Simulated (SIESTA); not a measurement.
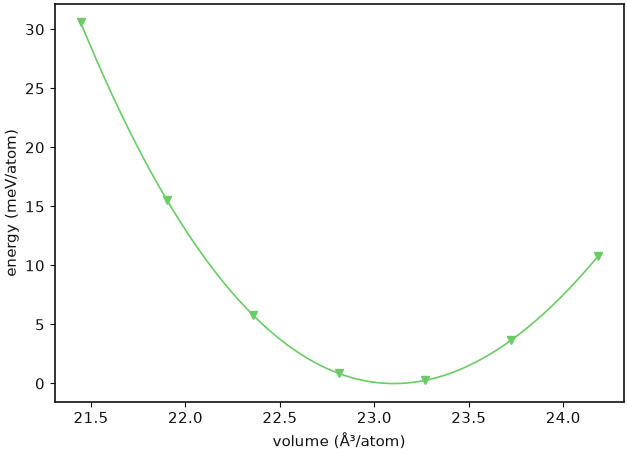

The picture above shows the energy against volume for AlAs, space group P6_3mc (No. 186).

Structure:
```xyz
4
Lattice="4.0024 0.0000 0.0000 -2.0012 3.4662 0.0000 0.0000 0.0000 6.5778" Properties=species:S:1:pos:R:3 pbc="T T T"
As    2.0012    1.1554    5.7577
As    0.0000    2.3108    2.4688
Al    2.0012    1.1554    3.2934
Al    0.0000    2.3108    0.0045
```

Calculation (SIESTA 5.4.2): DFT in numerical atomic orbitals with pseudopotentials, no spin polarisation; energies at scaled volumes of the given cell, shape and fractions fixed, counted from the fit's minimum, third-order Birch-Murnaghan fit. Level: PBEsol.

| setting | value |
| --- | --- |
| k mesh | 8×8×4 |
| occupations | Fermi–Dirac |
| smearing width | 0.05 eV |
| potentials | PseudoDojo 0.4 standard, converted to PSML, two zetas on semicore shells |
| program settings | basis DZP, mesh cutoff 500 Ry |

This calculation gives: equilibrium volume 23.10 Å³/atom and bulk modulus 73.4 GPa.

Now As is replaced by P on all its sites, which gives AlP in the same structure. What happens?

The equilibrium volume falls from 23.10 to 20.68 Å³/atom (−10 %) and the bulk modulus rises from 73.4 to 85.8 GPa (+17 %).

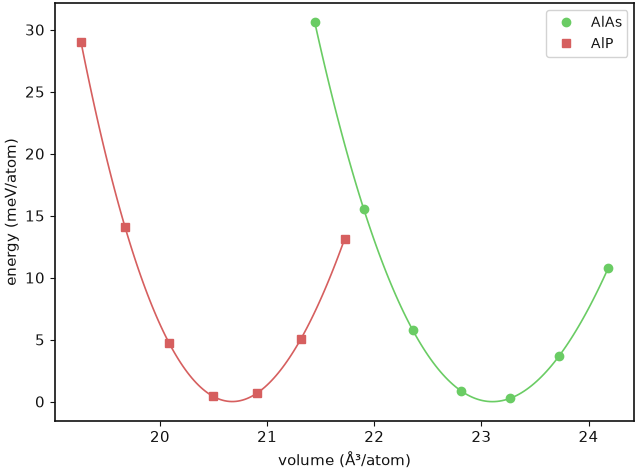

The two results together.

For both, limits of the calculation: mulliken charges of long orbitals; the atomic fractions, and in a volume scan the shape, are frozen while scaling, which makes layered, chain and framework solids too stiff.

V0 and the bulk modulus come from third-order Birch–Murnaghan fits.

Time and hardware: of two timed runs behind this (PBEsol equation of state; inputs of 4 atoms), the shorter took 5.7 min of wall time and the longer 7 min, on one thread of Arm Neoverse V2 or Intel Xeon 6975P-C (Granite Rapids). The hosts were shared with other jobs, which can slow a run.
